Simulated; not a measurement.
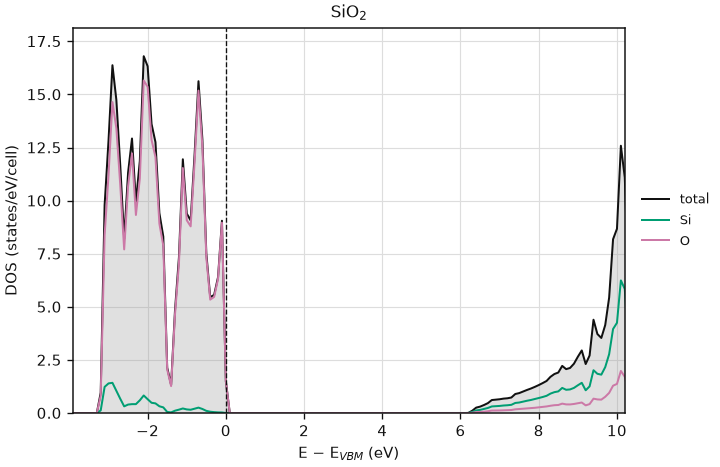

What does this figure show?

Density of states of SiO₂, space group P6_322, 12 atoms in the cell (a = 5.069 Å, c = 8.558 Å (hexagonal axes)). Level of theory: r2SCAN, built-in PAW, no spin polarisation, no spin-orbit coupling, 6×6×3 k mesh in the self-consistent step, 500 eV cutoff, Fermi-Dirac smearing of 0.05 eV. Energies are counted from the top of the valence band. The partial curves are projected on Löwdin-orthogonalised atomic shells; they sum to less than the total at higher energies, where shells that weren't projected contribute.

There is a gap; over the k points computed it is 6.20 eV. By projected weight, the top eV of the valence band is O almost alone.

The density of states comes from the program's own step for it, whose mesh and broadening can differ from those of the self-consistent step. Odd divisions of the mesh miss points on the zone boundary, where band edges often lie, so the gap on the mesh can be too wide. The PAW data sets were made with another functional. LDA, GGA and most meta-GGA functionals understate gaps. The usual form of SiO2 is α-quartz.

The run behind this (12 atoms in its input) needed 34 s of wall time on 4 threads of Arm Neoverse V1, with a peak memory of 1.1 GiB. Launch command: `dft run input.yaml --threads 4 --pin off --max-ram 11264MiB --backend cpu --events-out ev --progress --plain --runs-dir out`. The host was shared, so the time is rough. The program was a development build.
